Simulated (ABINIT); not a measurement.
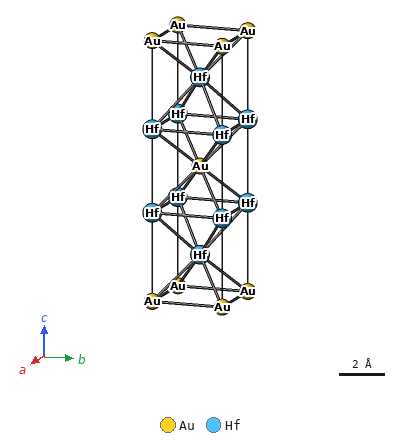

The input geometry (ball-and-stick view of the cell 2 times as large as that of the calculation, set on its symmetry axes, seen slightly off an axis). Near neighbours in the crystal (not all of them lie inside the picture): Au has 4 Au at 3.31 Å and 8 Hf at 3.02 Å; Hf has 4 Au at 3.02 Å and 8 Hf at 3.18 to 3.31 Å.

**Run report: Hf$_{2}$Au, positron calculation (part 1 of 2)**

System: Hf$_{2}$Au (3 atoms in the cell).
Method: Kohn-Sham DFT of a periodic cell, PBEsol, JTH PAW PBE v2.0, no spin polarisation (ABINIT 10.8.3).

The structure derives from an entry of the Crystallography Open Database. The geometry was changed: volume scaled by 1.08.

Input
```
# Datasets
ndtset 2

# Pseudopotentials
pp_dirpath "./"
pseudos "Au.GGA_PBE-JTH.xml, Hf.GGA_PBE-JTH.xml"

# Structure
acell 3*1.0
rprim
    -3.1320857203     3.1320857203    11.2507497123
     3.1320857203    -3.1320857203    11.2507497123
     3.1320857203     3.1320857203   -11.2507497123
ntypat 2
znucl 79 72
natom 3
typat 1 2 2
chkprim 0
chksymtnons 0
tolsym 1.0e-6
xred
            0.0            0.0            0.0
   0.6600000000   0.6600000000            0.0
   0.3400000000   0.3400000000            0.0

# Plane-wave basis
ecut 15.0
pawecutdg 30.0

# Exchange and correlation
ixc -116133

# SCF cycle
nstep 80

# Output
iomode 3
prteig 0
prtebands 0
prtwf 0

# Dataset 1: electrons
kptopt1 1
ngkpt1 8 8 8
nshiftk1 1
shiftk1 0.0 0.0 0.0
nband1 22
occopt1 6
tsmear1 0.136 eV
tolvrs1 1.0e-10
prtden1 1

# Dataset 2: positron in the electrons' density
positron2 1
ixcpositron2 1
getden2 1
kptopt2 0
nkpt2 1
kpt2 0.0 0.0 0.0
nband2 1
occopt2 2
occ2 1.0
posocc2 1.0
toldfe2 1.0e-7
nline2 10
nnsclo2 2
optforces2 0
optstress2 0
prtden2 0
```

Launch command:
```bash
abinit run.abi > log 2>&1
```

Log
```
.Version 10.8.3 of ABINIT
 DATASET    1 : space group I4/m m m (#139); Bravais tI (body-center tetrag.)
================================================================================
 Values of the parameters that define the memory need for DATASET  1.
     intxc =       0    ionmov =       0      iscf =      17    lmnmax =      18
     lnmax =       6     mgfft =      45  mpssoang =       3    mqgrid =    3001
     natom =       3  nloc_mem =       2    nspden =       1   nspinor =       1
    nsppol =       1      nsym =      16    n1xccc =       1    ntypat =       2
    occopt =       6   xclevel =       2
       mpw =        1252          nfft =       91125          nkpt =          59
 PAW method is used; the additional fine FFT grid is defined by:
   mgfftf=        60    nfftf =    216000
================================================================================
================================================================================

 DATASET    2 : space group I4/m m m (#139); Bravais tI (body-center tetrag.)
================================================================================
 Values of the parameters that define the memory need for DATASET  2.
     intxc =       0    ionmov =       0      iscf =      17    lmnmax =      18
     lnmax =       6     mgfft =      45  mpssoang =       3    mqgrid =    3001
     natom =       3  nloc_mem =       2    nspden =       1   nspinor =       1
    nsppol =       1      nsym =      16    n1xccc =       1    ntypat =       2
    occopt =       2   xclevel =       2
       mpw =         616          nfft =       91125          nkpt =           1
 PAW method is used; the additional fine FFT grid is defined by:
   mgfftf=        60    nfftf =    216000
================================================================================
================================================================================

--------------------------------------------------------------------------------
------------- Echo of variables that govern the present computation ------------
--------------------------------------------------------------------------------
 -outvars: echo values of preprocessed input variables --------
            acell      1.0000000000E+00  1.0000000000E+00  1.0000000000E+00 Bohr
              amu      1.96966540E+02  1.78490000E+02
          chkprim           0
      chksymtnons           0
             ecut      1.50000000E+01 Hartree
           getden1          0
           getden2          1
                       outvar_i_n : Printing only first  50 k-points.
              ixc     -116133
           jdtset        1    2
                       outvar_i_n : Printing only first  50 k-points.
           kptopt1          1
           kptopt2          0
         kptrlatt        8    0    0      0    8    0      0    0    8
          kptrlen1     5.01133715E+01
          kptrlen2     3.00000000E+01
            natom           3
            nband1         22
            nband2          1
           ndtset           2
            ngfft          45      45      45
          ngfftdg          60      60      60
             nkpt1         59
             nkpt2          1
            nline1          4
            nline2         10
           nnsclo1          0
           nnsclo2          2
            nstep          80
             nsym          16
           ntypat           2
                       prtocc : prtvol=0, do not print more k-points.
           occopt1          6
           occopt2          2
        optforces1          2
        optforces2          0
        optstress1          1
        optstress2          0
        pawecutdg      3.00000000E+01 Hartree
         positron1          0
         positron2          1
           prtden1          1
           prtden2          0
        prtebands           0
           prteig           0
            prtwf           0
            rprim     -3.1320857203E+00  3.1320857203E+00  1.1250749712E+01
                       3.1320857203E+00 -3.1320857203E+00  1.1250749712E+01
                       3.1320857203E+00  3.1320857203E+00 -1.1250749712E+01
           shiftk1     0.00000000E+00  0.00000000E+00  0.00000000E+00
           shiftk2     5.00000000E-01  5.00000000E-01  5.00000000E-01
          spgroup         139
           toldfe1     0.00000000E+00 Hartree
           toldfe2     1.00000000E-07 Hartree
           tolsym      1.00000000E-06
           tolvrs1     1.00000000E-10
           tolvrs2     0.00000000E+00
           tsmear1     4.99790782E-03 Hartree
           tsmear2     1.00000000E-02 Hartree
            typat      1  2  2
           useylm           1
                       outvars : Printing only first  50 k-points.
           xangst      0.0000000000E+00  0.0000000000E+00  0.0000000000E+00
                       2.1473786473E-16 -2.5704038007E-16  7.8588052611E+00
                      -6.2773709407E-17  4.0981504536E-17  4.0484754375E+00
            xcart      0.0000000000E+00  0.0000000000E+00  0.0000000000E+00
                       4.0579575321E-16 -4.8573592163E-16  1.4850989620E+01
                      -1.1862511869E-16  7.7443819801E-17  7.6505098044E+00
             xred      0.0000000000E+00  0.0000000000E+00  0.0000000000E+00
                       6.6000000000E-01  6.6000000000E-01 -1.2761491154E-17
                       3.4000000000E-01  3.4000000000E-01 -6.5741015035E-18
            znucl       79.00000   72.00000

================================================================================

 chkinp: Checking input parameters for consistency, jdtset=   1.

 chkinp: Checking input parameters for consistency, jdtset=   2.

================================================================================
== DATASET  1 ==================================================================

--- !DatasetInfo
iteration_state: {dtset: 1, }
dimensions: {natom: 3, nkpt: 59, mband: 22, nsppol: 1, nspinor: 1, nspden: 1, mpw: 1252, }
cutoff_energies: {ecut:  15.0, pawecutdg:  30.0, }
electrons: {nelect:   3.50000000E+01, charge:   0.00000000E+00, occopt:   6.00000000E+00, tsmear:   4.99790782E-03, }
meta: {optdriver: 0, ionmov: 0, optcell: 0, iscf: 17, paral_kgb: 0, }
...

 Real(R)+Recip(G) space primitive vectors, cartesian coordinates (Bohr,Bohr^-1):
 R(1)= -3.1320857  3.1320857 11.2507497  G(1)=  0.0000000  0.1596380  0.0444415
 R(2)=  3.1320857 -3.1320857 11.2507497  G(2)=  0.1596380  0.0000000  0.0444415
 R(3)=  3.1320857  3.1320857-11.2507497  G(3)=  0.1596380  0.1596380  0.0000000
 Unit cell volume ucvol=  4.4147766E+02 bohr^3
 Angles (23,13,12)=  1.49974199E+02  1.49974199E+02  4.29792777E+01 degrees

 Coarse grid specifications (used for wave-functions):

 getcut: wavevector=  0.0000  0.0000  0.0000  ngfft=  45  45  45
         ecut(hartree)=     15.000   => boxcut(ratio)=   2.08727

 Fine grid specifications (used for densities):

 getcut: wavevector=  0.0000  0.0000  0.0000  ngfft=  60  60  60
         ecut(hartree)=     30.000   => boxcut(ratio)=   2.01259

--- Pseudopotential description ------------------------------------------------
- pspini: atom type   1  psp file is ./Au.GGA_PBE-JTH.xml
 Pseudopotential format is: paw10
 basis_size (lnmax)=  6 (lmn_size= 18), orbitals=   0   0   1   1   2   2
 Spheres core radius: rc_sph= 2.50869560
 Shapefunction is SIN type: shapef(r)=[sin(pi*r/rshp)/(pi*r/rshp)]**2
 Radius for shape functions =  2.26305713
 Compensation charge density is not taken into account in XC energy/potential

- pspini: atom type   2  psp file is ./Hf.GGA_PBE-JTH.xml
 Pseudopotential format is: paw10
 basis_size (lnmax)=  6 (lmn_size= 18), orbitals=   0   0   1   1   2   2
 Spheres core radius: rc_sph= 2.41119446
 Shapefunction is SIN type: shapef(r)=[sin(pi*r/rshp)/(pi*r/rshp)]**2
 Radius for shape functions =  2.41119446
 Compensation charge density is not taken into account in XC energy/potential

   7.73004765E+03                                ecore*ucvol(ha*bohr**3)
--------------------------------------------------------------------------------

================================================================================

--- !BeginCycle
iteration_state: {dtset: 1, }
solver: {iscf: 17, nstep: 80, nline: 4, wfoptalg: 10, }
tolerances: {tolvrs: 1.00E-10, }
...

     iter   Etot(hartree)      deltaE(h)  residm     nres2
 ETOT  1  -133.28062672981    -1.333E+02 1.771E+00 6.370E+01
 ETOT  2  -134.63713319304    -1.357E+00 7.187E-02 5.894E+01
 ETOT  3  -134.42772314820     2.094E-01 2.177E-02 1.537E+01
 ETOT  4  -134.39963383038     2.809E-02 1.200E-02 6.826E-01
 ETOT  5  -134.41589535093    -1.626E-02 4.264E-03 2.431E+00
 ETOT  6  -134.41698192516    -1.087E-03 3.508E-03 1.889E+00
 ETOT  7  -134.41904929083    -2.067E-03 1.311E-03 3.827E+00
 ETOT  8  -134.41466844907     4.381E-03 2.447E-03 4.725E-01
 ETOT  9  -134.41649247816    -1.824E-03 1.282E-03 1.191E+00
 ETOT 10  -134.41440111399     2.091E-03 1.403E-03 1.096E-01
 ETOT 11  -134.41483677561    -4.357E-04 8.006E-04 2.688E-02
 ETOT 12  -134.41490358364    -6.681E-05 1.057E-03 5.753E-02
 ETOT 13  -134.41489975649     3.827E-06 8.195E-04 6.156E-02
 ETOT 14  -134.41486910105     3.066E-05 9.020E-04 4.512E-02
 ETOT 15  -134.41481268069     5.642E-05 6.207E-04 8.448E-03
 ETOT 16  -134.41481785162    -5.171E-06 6.092E-04 2.982E-03
 ETOT 17  -134.41481542905     2.423E-06 3.725E-04 7.343E-04
 ETOT 18  -134.41481540591     2.313E-08 5.153E-04 1.208E-04
 ETOT 19  -134.41481586190    -4.560E-07 2.702E-04 2.642E-04
 ETOT 20  -134.41481547850     3.834E-07 4.909E-04 3.654E-05
 ETOT 21  -134.41481548331    -4.812E-09 2.453E-04 1.266E-05
 ETOT 22  -134.41481549498    -1.167E-08 4.385E-04 1.024E-05
 ETOT 23  -134.41481549502    -4.241E-11 2.103E-04 9.178E-06
 ETOT 24  -134.41481549510    -7.344E-11 3.706E-04 8.325E-06
 ETOT 25  -134.41481548365     1.145E-08 1.713E-04 1.889E-07
 ETOT 26  -134.41481549484    -1.119E-08 2.987E-04 4.919E-06
 ETOT 27  -134.41481548540     9.445E-09 1.341E-04 2.385E-08
 ETOT 28  -134.41481548828    -2.881E-09 2.320E-04 1.526E-06
 ETOT 29  -134.41481548634     1.940E-09 1.015E-04 1.320E-07
 ETOT 30  -134.41481548648    -1.435E-10 1.750E-04 1.136E-07
 ETOT 31  -134.41481548644     3.695E-11 7.507E-05 5.899E-08
 ETOT 32  -134.41481548645    -8.640E-12 1.291E-04 9.238E-09
 ETOT 33  -134.41481548647    -2.095E-11 5.448E-05 2.037E-09
 ETOT 34  -134.41481548648    -1.791E-12 9.367E-05 1.570E-09
 ETOT 35  -134.41481548647     3.297E-12 3.902E-05 1.853E-09
 ETOT 36  -134.41481548647    -8.811E-13 6.716E-05 1.231E-09
 ETOT 37  -134.41481548650    -3.166E-11 2.769E-05 1.248E-09
 ETOT 38  -134.41481548653    -2.316E-11 4.775E-05 6.466E-09
 ETOT 39  -134.41481548653     2.103E-12 1.952E-05 7.042E-09
 ETOT 40  -134.41481548653    -7.446E-12 3.375E-05 8.954E-09
 ETOT 41  -134.41481548654    -6.082E-12 1.370E-05 1.125E-08
 ETOT 42  -134.41481548651     2.819E-11 2.375E-05 4.489E-09
 ETOT 43  -134.41481548652    -4.746E-12 1.056E-05 4.730E-09
 ETOT 44  -134.41481548652    -5.684E-12 1.667E-05 5.517E-09
 ETOT 45  -134.41481548651     8.527E-12 8.353E-06 3.853E-09
 ETOT 46  -134.41481548649     1.936E-11 1.168E-05 1.127E-09
 ETOT 47  -134.41481548648     1.725E-11 6.598E-06 1.674E-11

 At SCF step   47       nres2   =  1.67E-11 < tolvrs=  1.00E-10 =>converged.

 Cartesian components of stress tensor (hartree/bohr^3)
  sigma(1 1)=  4.21909978E-04  sigma(3 2)=  0.00000000E+00
  sigma(2 2)=  4.21909978E-04  sigma(3 1)=  0.00000000E+00
  sigma(3 3)=  4.28818117E-04  sigma(2 1)=  0.00000000E+00

--- !ResultsGS
iteration_state: {dtset: 1, }
comment   : Summary of ground state results
lattice_vectors:
- [ -3.1320857,   3.1320857,  11.2507497, ]
- [  3.1320857,  -3.1320857,  11.2507497, ]
- [  3.1320857,   3.1320857, -11.2507497, ]
lattice_lengths: [  12.09129,   12.09129,   12.09129, ]
lattice_angles: [149.974, 149.974,  42.979, ] # degrees, (23, 13, 12)
lattice_volume:   4.4147766E+02
convergence: {deltae:  1.725E-11, res2:  1.674E-11, residm:  6.598E-06, diffor: null, }
etotal    :  -1.34414815E+02
entropy   :   0.00000000E+00
fermie    :   2.40458714E-02
cartesian_stress_tensor: # hartree/bohr^3
- [  4.21909978E-04,   0.00000000E+00,   0.00000000E+00, ]
- [  0.00000000E+00,   4.21909978E-04,   0.00000000E+00, ]
- [  0.00000000E+00,   0.00000000E+00,   4.28818117E-04, ]
pressure_GPa:  -1.2481E+01
xred      :
- [  0.0000E+00,   0.0000E+00,   0.0000E+00, Au]
- [  6.6000E-01,   6.6000E-01,  -1.2761E-17, Hf]
- [  3.4000E-01,   3.4000E-01,  -6.5741E-18, Hf]
cartesian_forces: # hartree/bohr
- [  5.78241159E-19,  -5.78241159E-19,  -0.00000000E+00, ]
- [  4.80045570E-19,  -6.76436747E-19,   5.89597142E-03, ]
- [ -1.05828673E-18,   1.25467791E-18,  -5.89597142E-03, ]
force_length_stats: {min:   8.17756489E-19, max:   5.89597142E-03, mean:   3.93064761E-03, }
...

 Integrated electronic density in atomic spheres:
 ------------------------------------------------
 Atom  Sphere_radius  Integrated_density
    1        2.50870          9.51677832
    2        2.41119          9.35423605
    3        2.41119          9.35423605

================================================================================

 ----iterations are completed or convergence reached----

 Mean square residual over all n,k,spin=   98.655E-10; max=  65.978E-07
 reduced coordinates (array xred) for    3 atoms
       0.000000000000      0.000000000000      0.000000000000
       0.660000000000      0.660000000000     -0.000000000000
       0.340000000000      0.340000000000     -0.000000000000
 rms dE/dt=  5.4162E-02; max dE/dt=  6.6334E-02; dE/dt below (all hartree)
    1       0.000000000000      0.000000000000      0.000000000000
    2      -0.066334098716     -0.066334098716      0.066334098716
    3       0.066334098716      0.066334098716     -0.066334098716
```

Run time: the ABINIT run behind this (3 atoms in its input) took 8.4 min (wall time) on one thread of Arm Neoverse V1. The host was shared with other jobs, which can slow a run.
